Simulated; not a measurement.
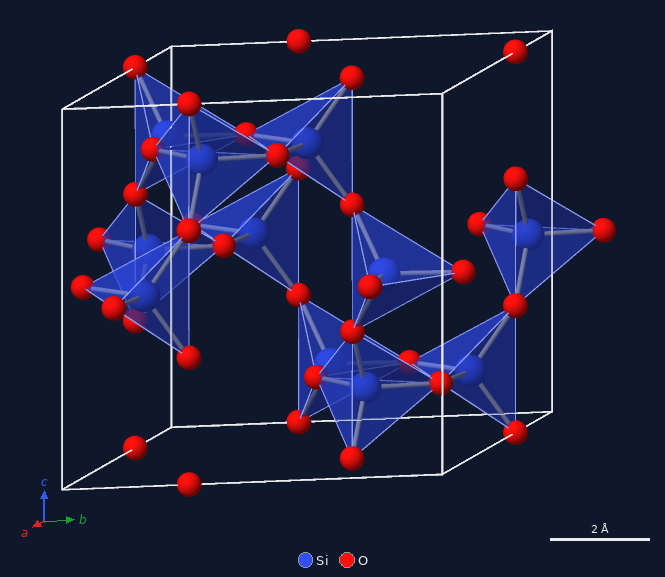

The crystal in a polyhedral representation, seen slightly off an axis. One conventional unit cell is outlined, and atoms on its boundary appear in each equivalent place. Some neighbours outside the box are added.

- Formula: SiO$_{2}$.
- The symmetry is that of R32 (No. 155), on a rhombohedral (trigonal R) lattice.
- Counting shared atoms by their share gives 9 Si, 18 O, or 27 atoms.
- The polyhedra are SiO4 tetrahedra; they share corners.
- Around each Si lie four O in a tetrahedral arrangement at about 1.6 Å. The coordination shell of O holds two Si in a bent arrangement at about 1.6 Å.
- The bonds build a three-dimensional framework.

It derives from a structure listed in the Materials Project. Earlier steps of the study, as a rule a relaxation of our own, may have changed the cell and positions, so they can lie some per cent off the listed ones. The program was used for an electronic-structure calculation on it.

Cost: the r2SCAN single point behind this (18 atoms in its input) needed 54 s on 2 threads of Intel Xeon Platinum 8259CL (Skylake/Cascade Lake), with a peak memory of 1.2 GiB. The host was shared, and the program was a development build.
